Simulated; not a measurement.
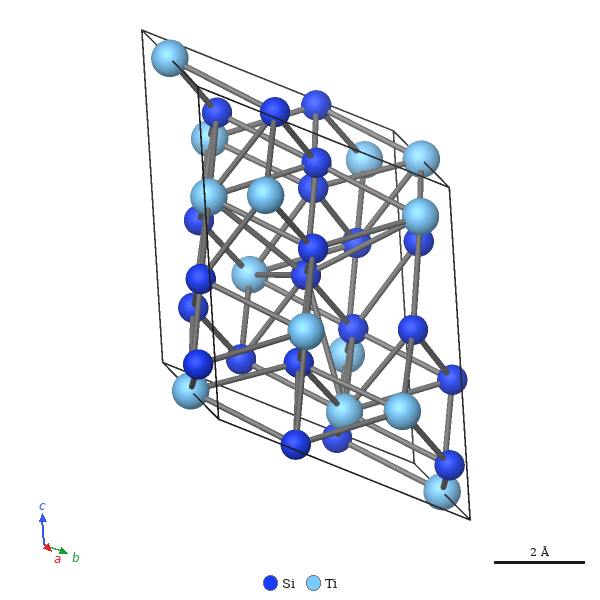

Shown here is a ball-and-stick view of the crystal, taken from a general direction. The edges of the supercell are marked. The host is TiSi2, in a cell of 24 sites, and the cell is neutral.

### Name the defect and give its surroundings.

Silicon on a titanium site (an antisite). It is bonded to four Ti and four Si (about 3.2 Å to Ti, 2.5 Å to Si). Some metal-metal contacts may not be counted.

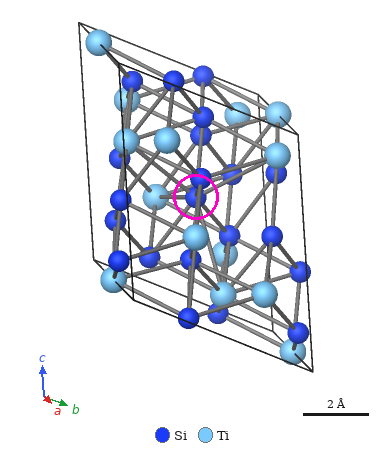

The same cell with a ring at the defect's site.

The atoms were relaxed in the host's cell with the program, DFT PBEsol, scalar-relativistic, plane waves, PAW.

The PBEsol relaxation behind this (24 atoms in its input) took 3.1 min (wall time) on 4 threads of Arm Neoverse V1, with a peak memory of 1.4 GiB. The machine was shared, so the time is rough. The program was a development build.
